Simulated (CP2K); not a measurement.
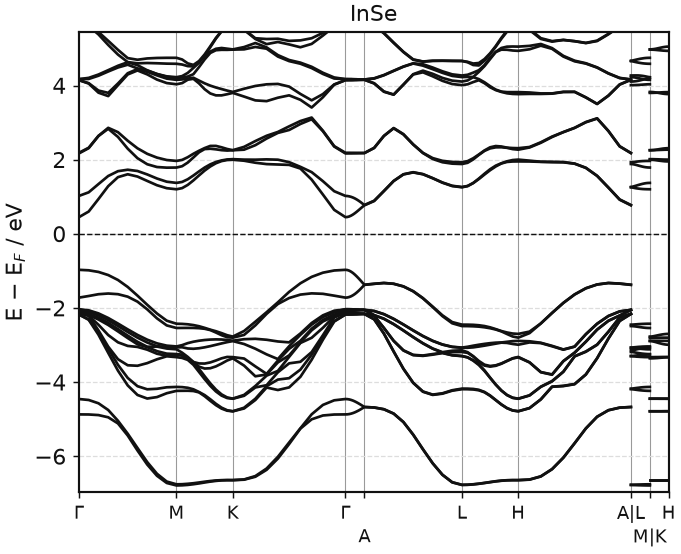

Band structure. Energies are counted from the Fermi level.

What lattice type does the k path imply?

Answer. A hexagonal (primitive) lattice: the path Γ–M–K–Γ–A–L–H–A|L–M|K–H runs through the special points of its Brillouin zone.

Calculation on InSe, space group P-6m2, 8 atoms in the cell; a = 4.047 Å, c = 18.052 Å (hexagonal axes).

Computed with CP2K: TASK, POTENTIAL_UZH In GTH-SCAN-q13, Se GTH-SCAN-q6; TZVP-MOLOPT-SCAN-GTH basis, no spin polarisation, no spin-orbit coupling, 8×8×2 k mesh, Fermi-Dirac smearing of 0.01 eV.

Read off the fundamental gap and say whether it is direct.

Answer. A semiconductor. The gap along this path is 1.42 eV and direct: both edges lie at Γ.

How many bands meet at the valence-band top?

Answer. The top valence level at Γ is a single band, not degenerate (spin aside).

What are the direct gaps at H, Γ and A?

Answer. The direct gaps are 4.65 eV at H, 1.42 eV at Γ and 2.14 eV at A.

How much do the top valence band and the lowest conduction band disperse along the path?

Answer. The top valence band spans 1.8 eV and the lowest conduction band 1.5 eV.

The potentials were made for another functional. The basis of atomic orbitals isn't converged, which shifts gaps and empty levels. Spin-orbit coupling is left out, which matters for In and Se. Most measured crystals of this composition in the Crystallography Open Database have another space group (No. 160).

The TASK band structure behind this (8 atoms in its input) needed 2.2 min of wall time on 3 MPI ranks of Arm Neoverse V2. Command: `OMP_NUM_THREADS=1 mpirun -n 3 cp2k.psmp -i inse_bands.inp -o inse_bands.out`. The host was shared with other jobs, which can slow a run.
